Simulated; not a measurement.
ZrO2: several calculations on one system

**1. Relaxation**

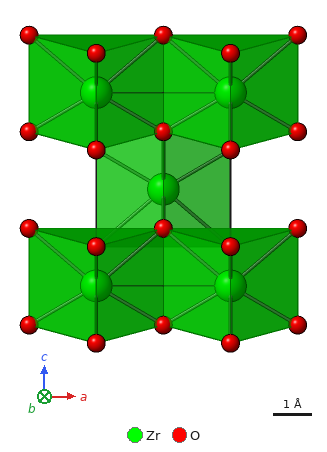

Crystalline ZrO₂ (set up in P4_2/nmc), before the relaxation. Style: polyhedral. Shown: the cell of the calculation, along the b axis.

These are results of an electronic-structure code, DFT r2SCAN, scalar-relativistic, plane waves, PAW, not measurements.

The input:
```yaml
crystal:
  lattice:
    - [3.5961, 0.0, 0.0]
    - [0.0, 3.5961, 0.0]
    - [0.0, 0.0, 5.177]
  atoms:
    - { symbol: Zr, position: [0.0, 0.0, 0.0] }
    - { symbol: Zr, position: [0.5, 0.5, 0.5] }
    - { symbol: O, position: [0.0, 0.5, 0.203] }
    - { symbol: O, position: [0.0, 0.5, 0.703] }
    - { symbol: O, position: [0.5, 0.0, 0.297] }
    - { symbol: O, position: [0.5, 0.0, 0.797] }
basis:
  ecutwfc: 500
kpoints:
  mp_grid: { grid: [6, 6, 6] }
hamiltonian:
  xc: r2scan
scf:
  occupations: { method: gaussian, width: 0.02 }
output:
  forces: true
  stress: true
  eigenvalues: true
  write_density: true
  write_potential: true
  elf: true
  volumetric_format: npy
relax:
  adjacent_minimum: "off"
  f_tol: 0.005
  max_steps: 80
  cell: { stress_tol: 0.05 }
```

Command:
```bash
dft run input.yaml --threads 2 --pin off --max-ram 5120MiB --backend cpu --events-out ev --progress --plain --runs-dir out
```

Predict the outcome.

The largest moves relative to the cell, 0.033 Å, are those of O3, O4, O5 and O6. O5 goes along +c. Zr stays in place. The drawn cell changes as follows: a = b 3.596 → 3.601 Å (+0.1 %), c 5.177 → 5.228 Å (+1.0 %); the volume changes by +1.3 %. Near-neighbour distances that change, for instance: Zr1–O4 2.366 → 2.399 Å, Zr1–O3 2.083 → 2.074 Å. The space group stays P4_2/nmc (No. 137). After 4 accepted moves (5 points after the start) the energy has fallen by 1.6 meV per atom. Largest force component: 0.064 eV/Å at the start, 0.00025 eV/Å at the end. Pressure: 1.47 GPa at the start and −0.02 GPa at the end. The SCF was repeated once at an unchanged geometry on a basis and grid sized afresh for the cell, which shifted the energy by 0.1 meV per atom at most.

After the run, drawn alike:

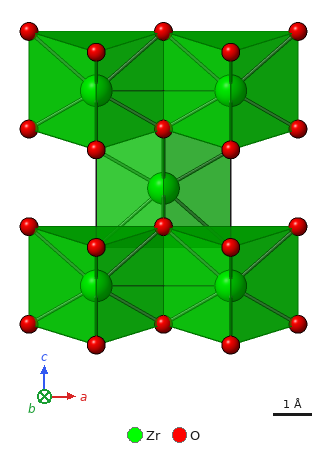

**2. Relaxation**

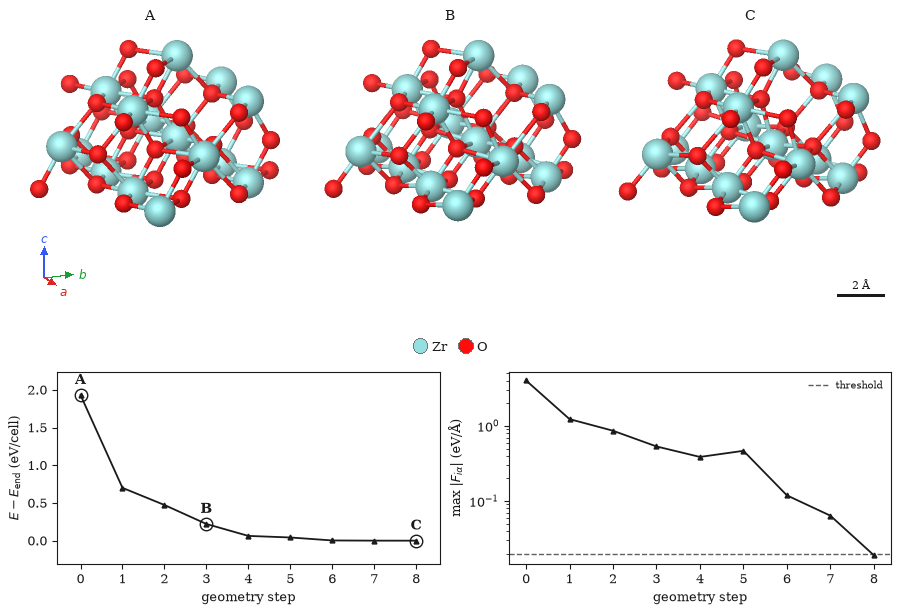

Frames of a relaxation of a slab of composition ZrO2 (cut from the P4_2/nmc phase), marked on the history of the run. A ball-and-stick model of the atoms within 5.8 Å of the atom that moves most (axes of the 2 × 2 repeat of the cell, outlined in the plane, without the vacuum), seen slightly off an axis.

Case: (1 0 0) slab, atoms relaxed. The slab is the (1 0 0) face of ZrO2.

Theory: DFT r2SCAN, scalar-relativistic, plane waves, PAW. (plane-wave cutoff 500 eV; k-point mesh 7 × 5 × 1; occupations gaussian; smearing width 0.05 eV; no spin polarisation; dipole correction; atoms relaxed in a fixed cell; force threshold 0.02 eV/Å; at most 60 steps)

### Describe the path.

Over 8 geometry steps the energy falls by 1.931 eV per cell of the calculation. Largest force component: 4 eV/Å at the start, 0.019 eV/Å at the end. The largest moves relative to the layer's centre, 0.52 Å, are those of O atoms. By element the largest moves are O 0.52 Å, Zr 0.38 Å. The lattice vectors keep their values. Among the contacts that change: O–Zr 2.399 → 3.067 Å, O–Zr 2.399 → 2.032 Å, O–Zr 2.399 → 2.705 Å, Zr–Zr 3.649 → 3.369 Å. Among the angles between lasting bonds that change: Zr–O–Zr 120.5° → 136.3°, O–Zr–O 104.2° → 117.4°, O–Zr–O 71.1° → 82.0°. Cost: 9.3 min on 2 threads of Intel(R) Xeon(R) Platinum 8488C (Sapphire Rapids), on a shared host, peak memory 2.1 GiB. Energy changes below include the shifts from bases selected anew. From step 0 to 3: Zr atoms move most (0.28 Å), energy −1.709 eV per cell of the calculation. From step 3 to 8: O atoms move most (0.28 Å), energy −0.221 eV per cell of the calculation.

```tsv
step	E − E(0), meV/atom	largest force component, eV/Å
0	0.00	4.0226
1	-58.58	1.2313
2	-69.39	0.8623
3	-81.38	0.5328
4	-88.92	0.3862
5	-89.91	0.4659
6	-91.79	0.1189
7	-91.91	0.0638
8	-91.93	0.0190
```

**3. A change**

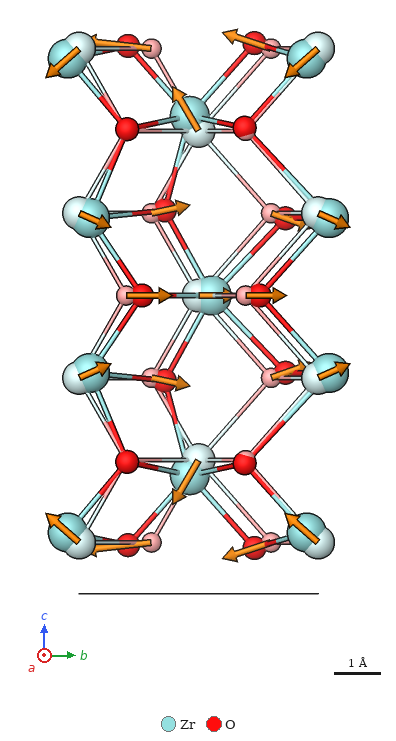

A (1 0 0) slab of ZrO2 as cut from the relaxed bulk, drawn pale, and a changed version of it, drawn solid. The orange arrows show how the atoms are displaced, magnified 3 times. A ball-and-stick model of the 2 × 1 repeat of the cell, outlined in the plane, without the vacuum, seen along the a axis.

The calculation used an electronic-structure code, DFT r2SCAN, scalar-relativistic, plane waves, PAW. Set-up: plane-wave cutoff 500 eV; occupations gaussian; no spin polarisation. The k-mesh is chosen for each cell (6×6×6, 7×5×1). Smearing widths differ between the runs.

### Describe the change and its computed effect.

The atoms of the slab are relaxed at the bulk's in-plane cell. The surface energy (mean of the two faces) falls from 2.32 to 1.50 J/m². The top spacing, between the ZrO2 and ZrO2 planes, goes from 1.80 to 1.64 Å (−8.8 %), the bottom one (ZrO2 to ZrO2) from 1.80 to 1.64 Å (−8.8 %). The top plane rumples by 0.34 Å. The cell doesn't change. The largest moves relative to the layer's centre, 0.52 Å, are those of O atoms. By element the largest moves are O 0.52 Å, Zr 0.38 Å. Near-neighbour distances before and after: O–Zr 2.399 → 2.032 to 3.067 Å, O–Zr 2.074 → 2.020 to 2.180 Å.
